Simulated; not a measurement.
The cell of CdGa₂Se₄ (I-4). Source of the atomic positions: the geometry relaxed in a fixed cell with DFT PBE, scalar-relativistic, plane waves, PAW.

```
Cd Ga Se
1.0
     5.74300    0.00000    0.00000
     0.00000    5.74300    0.00000
     0.00000    0.00000   10.73000
Cd Ga Se
2 4 8
Direct
  0.00000 0.00000 0.00000
  0.50000 0.50000 0.50000
  0.00000 0.50000 0.25000
  0.50000 0.50000 0.00000
  0.50000 0.00000 0.75000
  0.00000 0.00000 0.50000
  0.27931 0.25392 0.14110
  0.75392 0.22069 0.35890
  0.72069 0.74608 0.14110
  0.24608 0.77931 0.35890
  0.77931 0.75392 0.64110
  0.25392 0.72069 0.85890
  0.22069 0.24608 0.64110
  0.74608 0.27931 0.85890
```

Bond valence s = exp((R0 − d)/b), R0 fitted to published crystal structures with b = 0.37 Å; R0 in Å: Cd2+–Se 2.372; Ga3+–Se 2.297.

Q: Calculate the bond-valence sums (anions within 5 Å).

A:
| site | x, y, z | formal valence | bond-valence sum | difference |
| --- | --- | --- | --- | --- |
| Cd1 | 0.000, 0.000, 0.000 | +2 | 1.95 | -0.05 |
| Ga1 | 0.000, 0.500, 0.250 | +3 | 2.77 | -0.23 |
| Ga2 | 0.500, 0.500, 0.000 | +3 | 2.83 | -0.17 |
| Se1 | 0.279, 0.254, 0.141 | −2 | 1.89 | -0.11 |

The global instability index (root mean square of the differences over all atoms) is 0.14 v.u.: moderate strain, common in real structures. Cells relaxed with PBE tend to have slightly long bonds, which would lower such sums; a cell held at other lengths needn't follow.

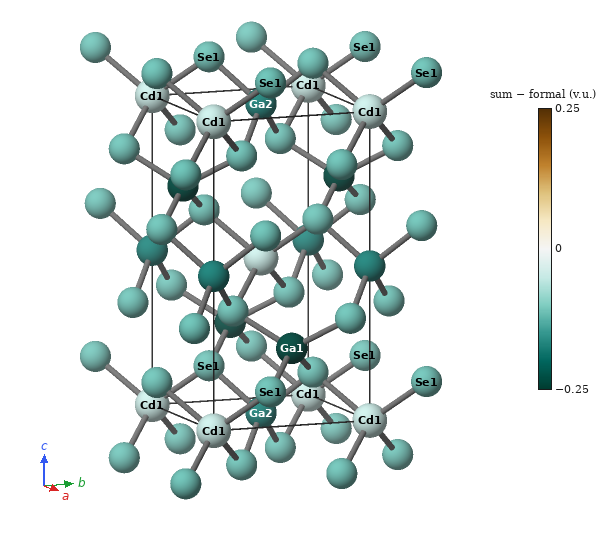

Atoms coloured by sum less the size of the formal valence, view slightly off an axis.

Run time: the PBE relaxation behind this (7 atoms in its input) took 3.6 min of wall time on 2 threads of Arm Neoverse V1. The command was `dft run input.yaml --threads 2 --pin off --max-ram 5120MiB --backend cpu --events-out ev --progress --plain --runs-dir out`. The host was shared, and the program was a development build.
